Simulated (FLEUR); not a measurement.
## A series of single points on NiO2

System: NiO2 (C2/m, 3 atoms in the cell).
Method: Kohn-Sham DFT of a periodic cell, LDA, all-electron, spin-polarised (FLEUR MaX-R8.1 (later development tree)).

The 5 runs differ only in the geometry, by an even scaling of the cell at fixed fractional positions. The structure derives from an entry of the Crystallography Open Database.

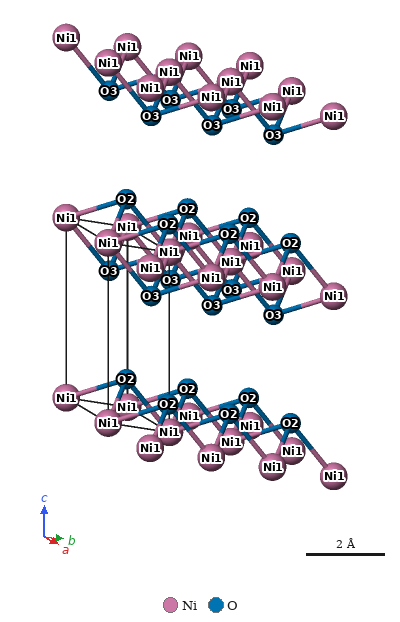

Figure 1. The structure of run 3 (ball-and-stick view of the reduced cell, repeated 2 × 3 × 2, seen slightly off an axis; atoms are numbered from 1 in the order of the input). An atom can appear more than once, as a periodic image.

## Input of run 3
```
<?xml version="1.0" encoding="UTF-8" standalone="no"?>
<fleurInput fleurInputVersion="0.39">
   <comment>
      NiO2                                                                                                
   </comment>
   <calculationSetup>
      <cutoffs Kmax="5.3" Gmax="16.4" GmaxXC="16.4" numbands="0"/>
      <scfLoop itmax="60" minDistance="0.00001" maxIterBroyd="15" imix="Anderson" alpha="0.05" precondParam="0.0" spinf="2.0" sdNocoIR="T"/>
      <coreElectrons ctail="T" frcor="F" kcrel="0" coretail_lmax="0"/>
      <xcFunctional name="vwn" relativisticCorrections="F"/>
      <magnetism jspins="2"/>
      <soc l_soc="F" theta="0.0" phi="0.0" spav="F"/>
      <expertModes spex="0" secvar="F"/>
      <geometryOptimization l_f="F" forcealpha="1.0" forcemix="BFGS" epsdisp="0.00001" epsforce="0.00001"/>
      <ldaU l_linMix="F" mixParam="0.05" spinf="1.0"/>
   </calculationSetup>
   <cell>
      <bzIntegration valenceElectrons="30.0" mode="hist" fermiSmearingEnergy="0.00183747">
         <kPointListSelection listName="default-1"/>
         <!-- k-points included here -->
         <xi:include xmlns:xi="http://www.w3.org/2001/XInclude" href="kpts.xml"> </xi:include>
      </bzIntegration>
      <!-- symmetry operations included here -->
      <xi:include xmlns:xi="http://www.w3.org/2001/XInclude" href="sym.xml"> </xi:include>
      <bulkLattice scale="1.0000000000">
         <bravaisMatrix>
            <row-1>    4.6065853739374196    -2.6589391436184298     0.0000000000000000</row-1>
            <row-2>    4.6065853739374196     2.6589391436184298     0.0000000000000000</row-2>
            <row-3>   -3.0373989029786634     0.0000000000000000     8.5515884733891010</row-3>
         </bravaisMatrix>
      </bulkLattice>
   </cell>
   <atomSpecies>
      <species name="Nickel (Ni1.000" element="Ni" atomicNumber="28">
         <mtSphere radius="1.85" gridPoints="631" logIncrement="0.019"/>
         <atomicCutoffs lmax="8" lnonsphr="8"/>
         <electronConfig flipSpins="F">
            <coreConfig>(1s1/2) (2s1/2) (2p1/2) (2p3/2)</coreConfig>
            <valenceConfig>(3s1/2) (3p1/2) (3p3/2) (4s1/2) (3d3/2) (3d5/2)</valenceConfig>
            <stateOccupation state="(3d3/2)" spinUp="1.6" spinDown="1.6"/>
            <stateOccupation state="(3d5/2)" spinUp="2.9" spinDown="1.9"/>
         </electronConfig>
         <energyParameters s="4" p="4" d="3" f="4"/>
         <lo type="SCLO" l="0" n="3" eDeriv="0"/>
         <lo type="SCLO" l="1" n="3" eDeriv="0"/>
         <lo type="SCLO" l="1" n="3" eDeriv="1"/>
         <lo type="SCLO" l="2" n="3" eDeriv="2"/>
         <lo type="SCLO" l="3" n="4" eDeriv="2"/>
      </species>
      <species name="Oxygen (O)" element="O" atomicNumber="8">
         <mtSphere radius="1.41" gridPoints="483" logIncrement="0.022"/>
         <atomicCutoffs lmax="8" lnonsphr="8"/>
         <electronConfig flipSpins="F">
            <coreConfig>(1s1/2)</coreConfig>
            <valenceConfig>(2s1/2) (2p1/2) (2p3/2)</valenceConfig>
            <stateOccupation state="(2p1/2)" spinUp="0.666667" spinDown="0.666667"/>
            <stateOccupation state="(2p3/2)" spinUp="1.333333" spinDown="1.333333"/>
         </electronConfig>
         <energyParameters s="2" p="2" d="3" f="4"/>
         <lo type="SCLO" l="0" n="2" eDeriv="2"/>
         <lo type="SCLO" l="1" n="2" eDeriv="2"/>
         <lo type="SCLO" l="2" n="3" eDeriv="2"/>
      </species>
   </atomSpecies>
   <atomGroups>
      <atomGroup species="Nickel (Ni1.000">
         <relPos label="                   1">.0000000000 .0000000000 .0000000000</relPos>
         <force calculate="T" relaxXYZ="TTT"/>
      </atomGroup>
      <atomGroup species="Oxygen (O)">
         <relPos label="                   2">.2620000000 .2620000000 -.2310000000</relPos>
         <relPos label="                   3">-.2620000000 -.2620000000 .2310000000</relPos>
         <force calculate="T" relaxXYZ="TTT"/>
      </atomGroup>
   </atomGroups>
   <output dos="F" band="F" slice="F">
      <checks vchk="F" cdinf="F"/>
      <bandDOS minEnergy="-.5*Htr" maxEnergy="0.5*Htr" sigma="0.015" storeEVData="T"/>
      <vacuumDOS vacdos="F" integ="F" star="F" nstars="0" locx1="0.0" locy1="0.0" locx2="0.0" locy2="0.0" nstm="0" tworkf="0.0"/>
      <unfoldingBand unfoldBand="F" supercellX="1" supercellY="1" supercellZ="1"/>
      <plotting iplot="0" polar="F">
         <plot TwoD="T" vec1="  1.0  0.0  0.0" vec2="  0.0  1.0  0.0" vec3="  0.0  0.0  1.0" zero="  0.0  0.0  0.0" file="plot"/>
      </plotting>
      <chargeDensitySlicing numkpt="0" minEigenval="0.0" maxEigenval="0.0" nnne="0" pallst="F"/>
      <specialOutput eonly="F"/>
      <moessbauerParams electricFieldGradient="T" isomerShift="T" coreHyperfine="T" valenceHyperfine="T"/>
      <magneticCircularDichroism mcd="F" energyLo="-10.0" energyUp="0.0"/>
   </output>
  <!-- We include the file relax.xml here to enable relaxations (see documentation) -->
  <xi:include xmlns:xi="http://www.w3.org/2001/XInclude" href="relax.xml"> <xi:fallback/> </xi:include>
</fleurInput>
```

Command:
```bash
inpgen -f crystal.txt -profile fastHighL; fleur_MPI
```

Lattice vectors (Å) and fractional positions of run 3:
```
   2.437700   -1.407050    0.000000
   2.437700    1.407050    0.000000
  -1.607322    0.000000    4.525306
Ni  0.000000  0.000000  0.000000
O   0.262000  0.262000  0.769000
O   0.738000  0.738000  0.231000
```

Run 2 has the same physical settings and fractional positions; its lattice vectors (Å) are:
```
   2.404754   -1.388033    0.000000
   2.404754    1.388033    0.000000
  -1.585599    0.000000    4.464145
```

## Results, with one run withheld

```csv
run,volume per atom (Å³),"free energy per atom, from the lowest run given (meV)",gap on the mesh (eV)
1,9.727,0.00,0.66
2,9.934,?,?
3,10.348,75.27,0.61
4,10.762,143.01,0.58
5,10.969,180.90,0.56
```

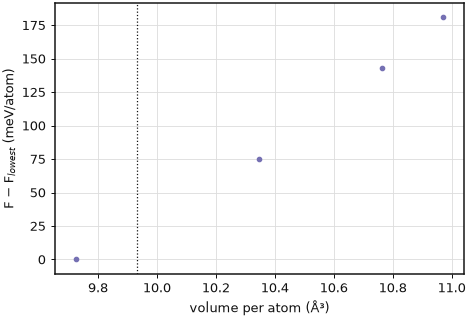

Figure 2. Free energy per atom of the runs given; the dotted line marks run 2.

Estimate the energy of run 2 from the others.

A quadratic polynomial in V^(−2/3) (the Birch–Murnaghan form), fitted to the 4 runs given, misses them by at most 0.05 meV per atom. With x = V^(−2/3) − 0.20944 Å⁻², it reads F = 88.199 − 11577 x + 2.7662e+05 x² (meV per atom). At run 2 it gives 21.05 meV per atom, and the run itself gives 20.90. The fit has no minimum inside this range. The gap on the mesh goes, without turning, from 0.66 eV in run 1 to 0.56 eV in run 5; run 2 has 0.64 eV. These are gaps of this functional on this mesh, which can miss the band edges; they aren't the measured gap.

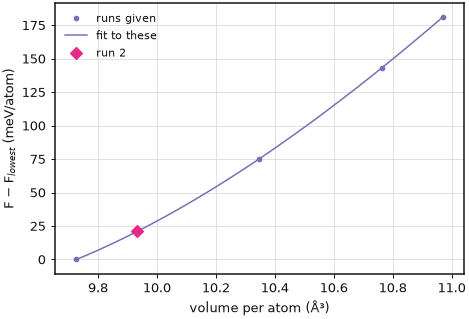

Figure 3. The fit and the withheld run.

## Output (run 2)
```
Welcome to FLEUR        (www.flapw.de)
      MaX-Release 8.1          (www.max-centre.eu)

 ========== k-point set info ==========
 Selected k-point list: default-1
 k-point list type: mesh
 11 x 11 x 6
 Number of k points: 204

 ------------Calculation Setup---------------------------
 Number of MPI-tasks      :            1
 Number of PE/node        :            1
 Number of OMP-threads    :            1
 Most efficient MPI parallelization for:
           1           2           3           4           6          12          17          34          51          68         102         204
 Additional eigenvalue parallelization possible
 Number of basis functions:          630
 Approximate size of matrices (H+S) per k-point:         0.006 GB
 --------------------------------------------------------

 Iteration:     1   Distance:      49.90801274 me/bohr^3

 Iteration:     2   Distance:      39.03990235 me/bohr^3

 Iteration:     3   Distance:      24.25820511 me/bohr^3

 Iteration:     4   Distance:      23.85526225 me/bohr^3

 Iteration:     5   Distance:       5.94322425 me/bohr^3

 Iteration:     6   Distance:      11.68152178 me/bohr^3

 Iteration:     7   Distance:       2.54712980 me/bohr^3

 Iteration:     8   Distance:       1.57455046 me/bohr^3

 Iteration:     9   Distance:       0.50850396 me/bohr^3

 Iteration:    10   Distance:       0.68275163 me/bohr^3

 Iteration:    11   Distance:       0.25542369 me/bohr^3

 Iteration:    12   Distance:       0.08373918 me/bohr^3

 Iteration:    13   Distance:       0.06270771 me/bohr^3

 Iteration:    14   Distance:       0.01662608 me/bohr^3

 Iteration:    15   Distance:       0.01373468 me/bohr^3

 Iteration:    16   Distance:       0.00700771 me/bohr^3

 Iteration:    17   Distance:       0.00165014 me/bohr^3

 Iteration:    18   Distance:       0.00070647 me/bohr^3

 Iteration:    19   Distance:       0.00023448 me/bohr^3

 Iteration:    20   Distance:       0.00019860 me/bohr^3

 Iteration:    21   Distance:       0.00009930 me/bohr^3

 Iteration:    22   Distance:       0.00003605 me/bohr^3

 Iteration:    23   Distance:       0.00000733 me/bohr^3

 ********************************************************************
 Run finished successfully
 Stop message:
   all done
 ********************************************************************
```

Notes: Semilocal DFT without U tends to delocalise the d electrons of such compounds and to underestimate the gap.

Time and hardware: 5 timed runs behind this (LDA equation of state; inputs of 3 atoms) took 7.4 to 9.4 min of wall time each (median 7.9 min), on one thread of AMD EPYC 9R45 (Zen 5). The hosts were shared with other jobs, which can slow a run.
